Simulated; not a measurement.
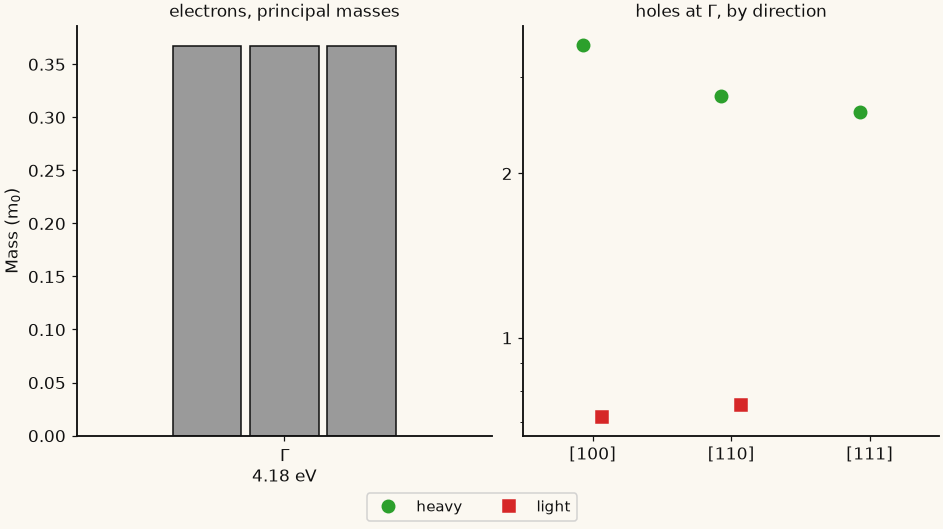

Effective masses at the band extrema of rocksalt KBr, space group Fm-3m (No. 225), 2 atoms in the primitive cell, in a cell relaxed beforehand (cubic a = 6.549 Å), in units of the free-electron mass, from finite differences of the levels. Left, the three principal masses of each conduction valley, with its energy above the valence top; right, the masses of the bands that meet at the valence top. The light hole along [111] is left out. Each mass comes from the mean inverse mass of a pair of spin states, which spin-orbit coupling splits away from the extremum where the crystal has no centre of inversion.

Computed with an electronic-structure code: PBEsol, all-electron LAPW, spin-orbit coupling, no magnetisation, 6×6×6 k mesh, fixed occupations.

Hole masses: heavy 3.44 and light 0.716 along [100], heavy 2.59 along [111].

Estimate the light-hole mass along [111] from the Luttinger form.

Answer. Along [100] the inverse masses are γ1 ∓ 2γ2, so γ1 = 0.84 and γ2 = 0.28. Along [111] they are γ1 ∓ 2γ3 and add up to 2γ1, which gives a light mass of 0.769. The run gives 0.768, and γ3 = 0.23.

What are the masses of the lowest valley?

Answer. It lies at Γ, 4.18 eV above the valence top, and is isotropic with m* = 0.368.

Not shown: a further valence band at Γ, 0.502 eV under the top.

LDA, GGA and most meta-GGA functionals understate gaps. An understated gap makes light masses too light.

Cost: the run behind this (2 atoms in its input) took 12 s of wall time on one thread of Intel Xeon 6975P-C (Granite Rapids), with a peak memory of 0.36 GiB. The command was `dft run input.yaml --threads 1 --pin off --max-ram 3072MiB --backend cpu --events-out ev --progress --plain --runs-dir out`. The host was shared with other jobs. The program was a development build.
